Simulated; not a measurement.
**Al$_{2}$Cu: 7 runs along one coordinate**

System: Al$_{2}$Cu (Ibam, 6 atoms in the cell).
Method: DFT PBE, scalar-relativistic, plane waves, PAW, no spin polarisation.

The 7 runs differ only in the geometry, by a shift of atoms along one path in a fixed cell. The shift s is measured from run 4: Al4 moves along the Cartesian direction (0.71, 0.71, 0.00), and Al1, Al2 and Al3 with it in fixed proportion. The structure derives from an entry of the Crystallography Open Database.

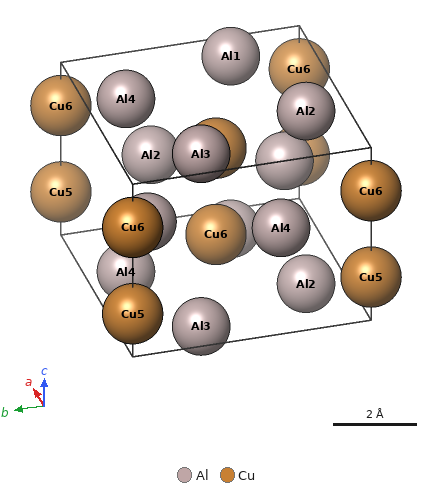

Figure 1. The structure of run 4 (spheres-only view of the cell 2 times as large as that of the calculation, set on its symmetry axes, seen at an oblique angle; atoms are numbered from 1 in the order of the input).

**Input of run 4**
```yaml
crystal:
  lattice:
    - [-3.0261888817, 3.0261888817, 2.4416174502]
    - [3.0261888817, -3.0261888817, 2.4416174502]
    - [3.0261888817, 3.0261888817, -2.4416174502]
  atoms:
    - { symbol: Al, position: [0.1499588414, 0.667483527, 0.8174423684] }
    - { symbol: Al, position: [0.6499588414, 0.832516473, 0.4824753144] }
    - { symbol: Al, position: [0.8500411586, 0.332516473, 0.1825576316] }
    - { symbol: Al, position: [0.3500411586, 0.167483527, 0.5175246856] }
    - { symbol: Cu, position: [0.75, 0.75, 0.0] }
    - { symbol: Cu, position: [0.25, 0.25, 0.0] }
basis:
  ecutwfc: 420
kpoints:
  mp_grid: { grid: [12, 12, 12] }
hamiltonian:
  xc: pbe
scf:
  occupations: { method: gaussian, width: 0.15 }
output:
  forces: true
  stress: true
  eigenvalues: true
```

Command:
```bash
dft run input.yaml --threads 2 --pin off --max-ram 5120MiB --backend cpu --events-out ev --progress --plain --runs-dir out
```

Run 3 differs from it as follows:
```diff
-    - { symbol: Al, position: [0.1499588414, 0.667483527, 0.8174423684] }
-    - { symbol: Al, position: [0.6499588414, 0.832516473, 0.4824753144] }
-    - { symbol: Al, position: [0.8500411586, 0.332516473, 0.1825576316] }
-    - { symbol: Al, position: [0.3500411586, 0.167483527, 0.5175246856] }
+    - { symbol: Al, position: [0.1543400128, 0.6631023556, 0.8174423684] }
+    - { symbol: Al, position: [0.6543400128, 0.8368976444, 0.4912376572] }
+    - { symbol: Al, position: [0.8456599872, 0.3368976444, 0.1825576316] }
+    - { symbol: Al, position: [0.3456599872, 0.1631023556, 0.5087623428] }
```

**Results, with one run withheld**

| run | shift s of Al4 (Å) | free energy per atom, from the lowest run given (meV) | pressure (GPa) | force along the path (eV/Å) |
| --- | --- | --- | --- | --- |
| 1 | −0.3750 | 173.63 | 6.63 | 7.854 |
| 2 | −0.2250 | 33.00 | 1.67 | 3.568 |
| 3 | −0.0375 | ? | ? | ? |
| 4 | 0.0000 | 0.00 | 0.47 | −1.736 |
| 5 | 0.0375 | 13.64 | 0.97 | −2.635 |
| 6 | 0.1125 | 58.34 | 2.58 | −4.547 |
| 7 | 0.1500 | 89.95 | 3.70 | −5.582 |

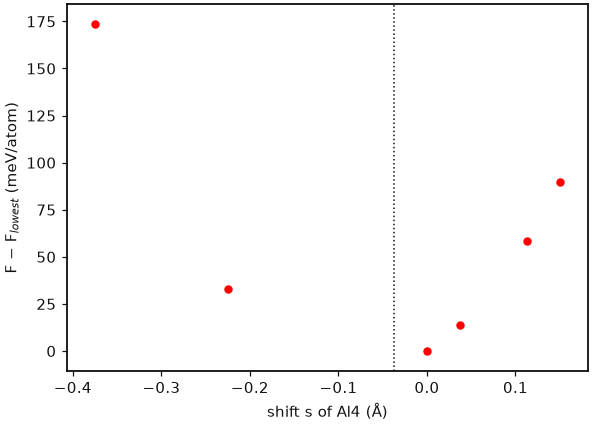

Figure 2. Free energy per atom of the runs given; the dotted line marks run 3.

Fit the runs given and predict run 3.

A cubic polynomial in the coordinate, fitted to the 6 runs given, misses them by at most 0.57 meV per atom. With x = s + 0.0500, it reads F = −10.82 + 107.07 x + 2012.9 x² − 192.35 x³ (meV per atom). At run 3 it gives −9.17 meV per atom, and the run itself gives −8.10. The slope of the fit gives a force −dF/ds of −0.944 eV/Å along the path (summed over the atoms that move), and the printed forces give −0.861 eV/Å. The fit has its minimum at s = −0.0765 Å.

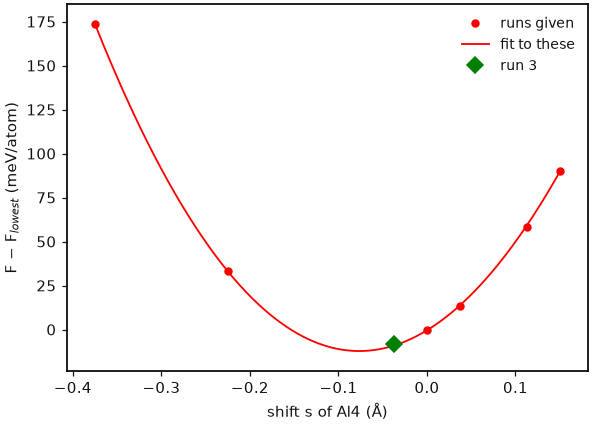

Figure 3. The fit and the withheld run.

**Output, shortened to warnings, some set-up lines, iterations and results (run 3)**
```
Basis set: ecut = 420 eV, 1713 PW (Γ), exchange–correlation on 72×72×72 points (8 copies of the dense FFT grid, shifted against one another)
Symmetry: 8 space group operations
k-points: 280 of 1728
Initial density: superposition of atomic densities (neutral atoms: chi_scale 0, normalization atom), corrected by the library's trained network
[...]
SCF iter   1: F=—  HF=-15401.326027 eV  |F-HF|=—  |Δ(HF+E_count)|=         —  Δρ=4.90e-3  dr2=1.77e-2  ethr=1.77e-3  ⟨swp⟩=7.7  Hψ=42756  notcnv=0
SCF iter   2: F=—  HF=-15401.325032 eV  |F-HF|=—  |Δ(HF+E_count)|=   9.95e-4  Δρ=1.21e-3  dr2=1.26e-3  ethr=3.54e-5  ⟨swp⟩=2.4  Hψ=14269  notcnv=0  defer=2
SCF iter   3: F=—  HF=-15401.324689 eV  |F-HF|=—  |Δ(HF+E_count)|=   3.43e-4  Δρ=8.24e-4  dr2=1.08e-3  ethr=2.52e-6  ⟨swp⟩=2.2  Hψ=13359  notcnv=0  defer=2
SCF iter   4: F=—  HF=-15401.324564 eV  |F-HF|=—  |Δ(HF+E_count)|=   1.25e-4  Δρ=2.36e-4  dr2=1.10e-4  ethr=2.15e-6  ⟨swp⟩=2.4  Hψ=12185  notcnv=0  defer=2
SCF iter   5: F=—  HF=-15401.324550 eV  |F-HF|=—  |Δ(HF+E_count)|=   1.45e-5  Δρ=8.71e-5  dr2=4.84e-6  ethr=2.21e-7  ⟨swp⟩=2.0  Hψ=11598  notcnv=0  defer=2
SCF iter   6: F=—  HF=-15401.324510 eV  |F-HF|=—  |Δ(HF+E_count)|=   3.96e-5  Δρ=8.97e-6  dr2=7.73e-8  ethr=2.00e-10  ⟨swp⟩=6.6  Hψ=44178  notcnv=0
SCF iter   7: F=-15401.324510 eV  HF=-15401.324510 eV  |F-HF|=2.23e-8  |Δ(HF+E_count)|=   7.64e-9  Δρ=5.68e-6  dr2=1.87e-8  ethr=1.55e-10  ⟨swp⟩=2.0  Hψ=28581  notcnv=0
SCF 1 converged in 7 iterations: F = -15401.324510 eV  dr2 = 1.87e-8
SCF converged after 7 iterations
Free energy (F): -15401.324510 eV
Harris-Foulkes:  -15401.324510 eV  (|F-HF|=2.23e-8)
Internal energy: -15401.301423 eV  (E = F + TS)
E sigma→0 (E₀):  -15401.312966 eV
Entropy (-TS):   -0.023087 eV (-3.848 meV/atom)
Fermi energy:    10.341000 eV
--- Per-component energies (eV) ---
  E_band       = -931.211676
  E_kinetic    = 691.018853
  E_local      = -12431.825960  (includes V_loc(G=0)·N_el)
  E_nonlocal   = 809.171475
  E_hartree    = 5625.546333
  E_xc         = -340.103722
  E_vxc        = -349.799862  (∫ρ·V_xc dr)
  E_paw        = -5185.411387  (= ΣΔE_a)
  E_vpaw       = -900.850956  (= ΣTr[D̂ρ^β])
  E_aug_tail   = 0.000593  (compensation charges beyond the density's cutoff)
  E_ewald      = -4569.697609
  E_smearing   = -0.023087  (= −TS)
  E_closure    = -0.000000  (closes the sum)
  Σ components = -15401.324510   (vs F -15401.324510, Δ=0.00e0)
--- Forces (eV/Å), atoms counted from 1 ---
  atom   1  Al    -0.17156625     0.13292249     0.00000000
  atom   2  Al     0.17156625     0.13292249     0.00000000
  atom   3  Al     0.17156625    -0.13292249     0.00000000
  atom   4  Al    -0.17156625    -0.13292249    -0.00000000
  atom   5  Cu     0.00000000     0.00000000     0.00000000
  atom   6  Cu     0.00000000     0.00000000     0.00000000
  max |Σ_I F_I| component: 0.00e0 eV/Å
--- Stress (GPa, compression-positive) ---
        1.268178       0.000000       0.000000
        0.000000      -0.736048       0.000000
        0.000000       0.000000      -0.005092
  P = ⅓ Tr σ = 0.1757 GPa (1.757 kbar)
```

Time and hardware: 7 timed runs behind this (PBE single point; inputs of 6 atoms) took 18 to 22 s of wall time each (median 20 s), on 2 threads of Arm Neoverse V2. The hosts were shared, so the times are rough. The program was a development build.
